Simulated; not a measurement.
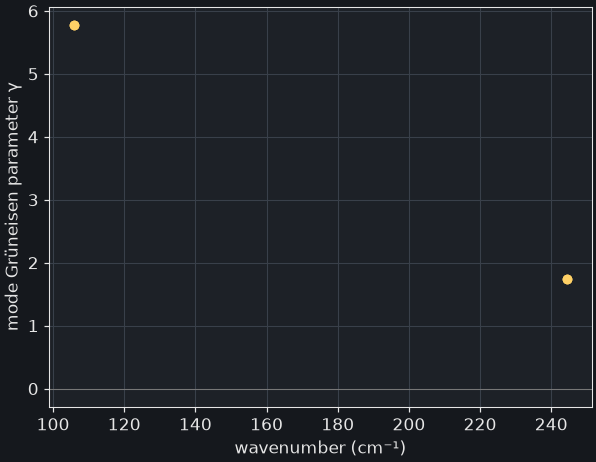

Caption: Mode Grüneisen parameters against frequency for PbF₂, space group Fm-3m (No. 225).

They run from 1.74 to 5.78; none is negative, so every mode shown stiffens under compression.

Computed with an electronic-structure code: mode Grüneisen parameters, minus d ln(frequency) over d ln(volume), from cells at 0.98 and 1.02 times the rest volume with shape and atoms relaxed, modes matched by rank; plane waves with PAW datasets, Γ-centred k mesh. Level: PBE with D3(BJ), no spin polarisation.

```csv
setting,value
wave cutoff,420 eV
k mesh,8×8×8
occupations,fixed
phonon method,linear response
q mesh,1×1×1
```

The given structure:
```xyz
3
Lattice="0.0000 2.9812 2.9812 2.9812 0.0000 2.9812 2.9812 2.9812 0.0000" Properties=species:S:1:pos:R:3 pbc="T T T"
Pb    0.0000    0.0000    0.0000
F     1.4906    1.4906    1.4906
F     4.4718    4.4718    4.4718
```

Cost: 6 timed runs behind this needed 3.2 to 89 s of wall time each (median 47 s), on one thread of Arm Neoverse N1. The hosts were shared, and the program was a development build.
